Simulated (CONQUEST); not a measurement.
**A series of single points on TiS2**

System: TiS2 (6 atoms in the cell).
Method: Kohn-Sham DFT of a periodic cell, PBEint, PseudoDojo NC PBEsol, spin-polarised (CONQUEST 1.3).

The 7 runs differ only in the geometry, by an even scaling of the cell at fixed fractional positions. The structure derives from an entry of the Crystallography Open Database.

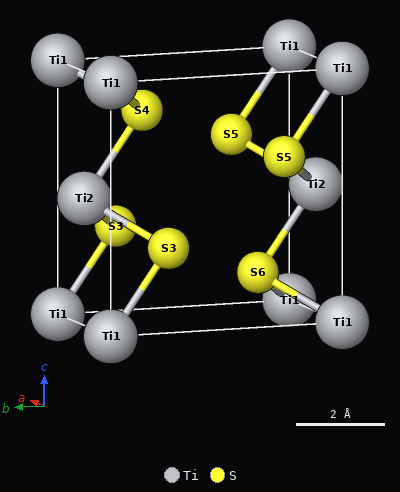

Figure 1. The structure of run 4 (ball-and-stick view of the cell of the calculation, seen at an oblique angle; atoms are numbered from 1 in the order of the input).

## Input of run 4
```
IO.Title TiS2
IO.Coordinates coords.dat
IO.FractionalAtomicCoords F
IO.Iprint 2
IO.Iprint_init 1
General.NumberOfSpecies 3
General.PseudopotentialType hamann
General.FunctionalType -60062
General.DifferentFunctional T
AtomMove.TypeOfRun static
AtomMove.FullStress T
Grid.PointsAlongX 32
Grid.PointsAlongY 60
Grid.PointsAlongZ 60
DM.SolutionMethod diagon
Diag.MPMesh T
Diag.GammaCentred T
Diag.MPMeshX 7
Diag.MPMeshY 4
Diag.MPMeshZ 4
Diag.kT 0.00099223
minE.SCTolerance 1e-6
SC.MaxIters 100
IO.AtomChargeOutput T
Spin.SpinPolarised T
Spin.FixSpin F
SC.LinearMixingFactor 0.3
SC.MaxPulay 8
%block ChemicalSpeciesLabel
1 47.880 Ti_1
2 47.880 Ti_2
3 32.070 S
%endblock
%block Ti_1
Atom.SpinNeUp 6.1050
Atom.SpinNeDn 5.8950
%endblock
%block Ti_2
Atom.SpinNeUp 6.4100
Atom.SpinNeDn 5.5900
%endblock
%block S
Atom.SpinNeUp 3.0000
Atom.SpinNeDn 3.0000
%endblock
```

Command:
```bash
Conquest
```

Lattice vectors (Å) and fractional positions of run 4:
```
   3.412000    0.000000    0.000000
   0.000000    5.695000    0.000000
   0.000000    0.000000    5.909757
Ti  0.000000  0.000000  0.000000
Ti  0.500000  0.000000  0.500000
S   0.000000  0.750000  0.333333
S   0.500000  0.750000  0.833333
S   0.000000  0.250000  0.666667
S   0.500000  0.250000  0.166667
```

Run 2 has the same physical settings and fractional positions; its lattice vectors (Å) are:
```
   3.365886    0.000000    0.000000
   0.000000    5.618031    0.000000
   0.000000    0.000000    5.829886
```

## Results, with one run withheld

```tsv
run	volume per atom (Å³)	free energy per atom, from the lowest run given (meV)	pressure (GPa)
1	17.991	45.70	10.14
2	18.374	?	?
3	18.756	10.95	4.67
4	19.139	2.72	2.21
5	19.522	0.00	0.10
6	19.905	2.02	−1.79
7	20.287	8.26	−3.43
```

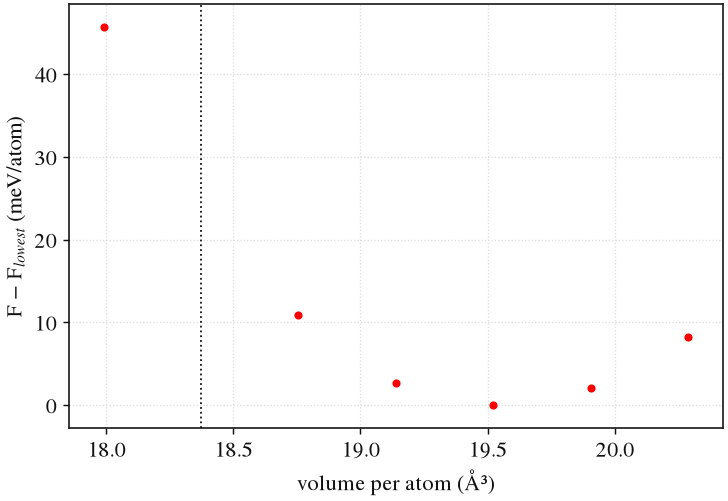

Figure 2. Free energy per atom of the runs given; the dotted line marks run 2.

Estimate the energy of run 2 from the others.

A cubic polynomial in V^(−2/3) (the Birch–Murnaghan form), fitted to the 6 runs given, misses them by at most 0.06 meV per atom. With x = V^(−2/3) − 0.13926 Å⁻², it reads F = 1.5222 + 2133.5 x + 7.3996e+05 x² + 1.4953e+06 x³ (meV per atom). At run 2 it gives 24.96 meV per atom, and the run itself gives 25.01. The slope of the fit gives a pressure −dF/dV of 7.23 GPa there, and the run prints 7.21 GPa. The fit has its minimum at 19.547 Å³ per atom, where V d²F/dV² gives 101 GPa. Cell shape and fractional positions are held, so this is the stiffness under even scaling; the relaxed bulk modulus wasn't computed and can be far lower in a crystal of layers, chains or molecules like this one.

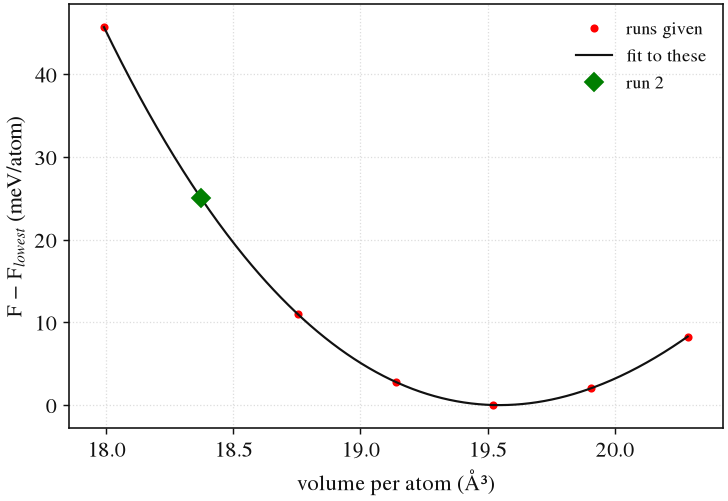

Figure 3. The fit and the withheld run.

## Some lines of the output (run 2)
```
[...]
          DFT Total Energy                 :      -162.704476885133658 Ha
          Free Energy (E-TS)               :      -162.704646605896613 Ha
          DFT Total Energy                 :      -162.704487702912161 Ha
          Free Energy (E-TS)               :      -162.704646821677358 Ha
          DFT Total Energy                 :      -162.704488605076165 Ha
          Free Energy (E-TS)               :      -162.704646995167565 Ha
          DFT Total Energy                 :      -162.704488756665171 Ha
          Free Energy (E-TS)               :      -162.704647147627668 Ha
          DFT Total Energy                 :      -162.704488863995948 Ha
          Free Energy (E-TS)               :      -162.704647169326108 Ha
          DFT Total Energy                 :      -162.704488872533545 Ha
      | Free Energy as E-TS      =      -162.704647169326108 Ha
      |* DFT total energy        =      -162.704488872533545 Ha
    force: Average pressure:      7.20936512 GPa
```

Notes: Also noted for this run: read_and_write: Functional in input file differs to pseudopotential but proceeding: -60062 -116133. Points of doubt noted for this run: potential of other functional; small atomic basis. With a small basis of atomic orbitals these values can differ much from converged plane-wave results.

Run times: 7 timed runs behind this (PBEint equation of state) took 68 s to 1.7 min of wall time each (median 86 s), on one thread of Intel Xeon Platinum 8375C (Ice Lake). The hosts were shared with other jobs.
